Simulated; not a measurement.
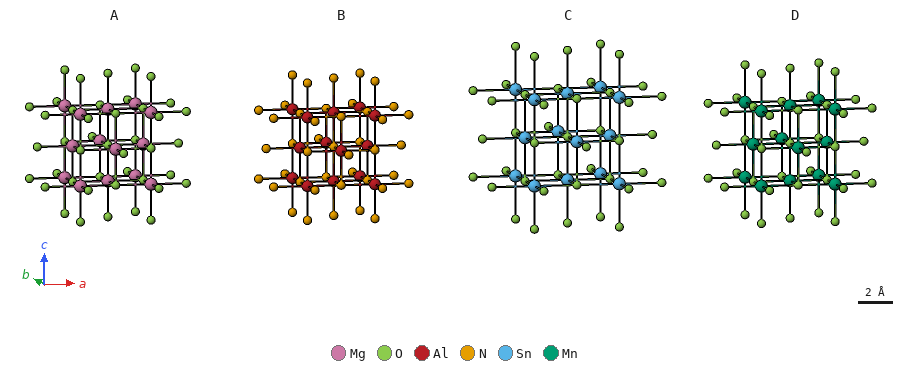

One structure type (space group Fm-3m for the parent) with different elements on its sites, each relaxed in cell and atoms to zero pressure (within 0.1 GPa). Style: ball-and-stick. Shown: the conventional cell (4 times the calculation's cell), slightly off an axis. Lengths and directions refer to the drawn axes.

Theory: DFT PBE, scalar-relativistic, plane waves, PAW. (plane-wave cutoff 420 eV; occupations gaussian) The k-mesh is chosen for each cell (10×10×10, 16×16×16). Smearing widths differ between the runs. Spin polarisation is switched on in some of the runs only.

### Give the formulas, and rank the crystals by volume per atom, smallest first.

B = AlN (8.4 Å³), A = MgO (9.6 Å³), D = MnO (11.0 Å³), C = SnO (16.8 Å³).

Cost: 4 of the runs behind this (PBE cell relaxation; inputs of 2 atoms) took 2.6 to 65 s of wall time each, on 1 to 4 threads of Arm Neoverse V1 or Intel Xeon at 2.5 GHz (Skylake/Cascade Lake). The hosts were shared, and the program was a development build.
